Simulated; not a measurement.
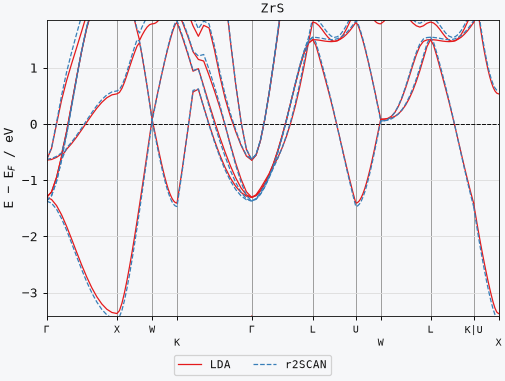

Band structures of rocksalt ZrS, space group Fm-3m (No. 225), 2 atoms in the primitive cell (cubic a = 5.250 Å), by two methods on the same cell. Each is counted from its own Fermi level.

How do the methods compare?

Both give a metal. Levels within 1 eV of the Fermi level in either run differ by 0.03 eV on average and by 0.15 eV at most (between Γ and X). Filled levels 1 to 5 eV under it lie 0.31 eV deeper on average in r2SCAN than in LDA.

Settings. LDA: built-in PAW, no spin polarisation, no spin-orbit coupling, 9×9×9 k mesh, 420 eV cutoff, Fermi-Dirac smearing of 0.05 eV. r2SCAN: built-in PAW, no spin polarisation, no spin-orbit coupling, 9×9×9 k mesh, 500 eV cutoff, Fermi-Dirac smearing of 0.05 eV.

Bands are joined in order of energy. The cell is at −9 GPa in LDA and −2 GPa in r2SCAN. The PAW data sets were made with another functional.

Wall time of the runs with 2 atoms in the input: LDA band structure, 1.3 s on 2 threads of Intel Xeon 6975P-C (Granite Rapids); r2SCAN band structure, 2.8 s on 2 threads of Intel Xeon Platinum 8375C (Ice Lake). Each time covers all that its run computed. The hosts were shared, and the program was a development build.
